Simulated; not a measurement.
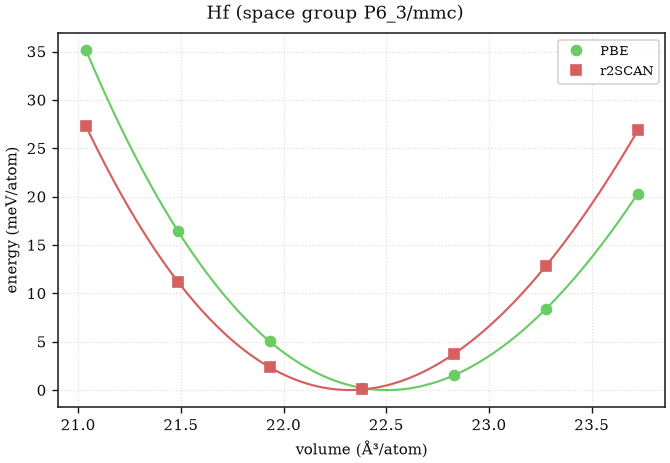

Computed with an electronic-structure code: plane-wave DFT, no spin polarisation; energies at scaled volumes of the given cell, shape and fractions fixed, counted from the fit's minimum, third-order Birch-Murnaghan fit. All runs: no spin polarisation.

k mesh 10×10×5; occupations Fermi–Dirac; smearing width 0.05 eV; potentials built-in PAW.

Caption: Energy against volume, with one curve for each functional, for Hf (space group P6_3/mmc).

Settings that differ: PBE: density cutoff 1680 eV, wave cutoff 420 eV; r2SCAN: density cutoff 2000 eV, wave cutoff 500 eV.

The fitted equilibrium volumes, smallest first, are r2SCAN 22.322, PBE 22.504 Å³/atom. The fitted bulk moduli, smallest first, are PBE 106.6, r2SCAN 107.7 GPa.

Limits of the calculation: the atomic fractions, and in a volume scan the shape, are frozen while scaling, which makes layered, chain and framework solids too stiff.

Time and hardware: 16 timed runs behind this (inputs of 2 atoms) needed 1.4 to 29 s of wall time each (median 3.8 s), on 2 threads of Arm Neoverse V1. The hosts were shared, and the program was a development build.
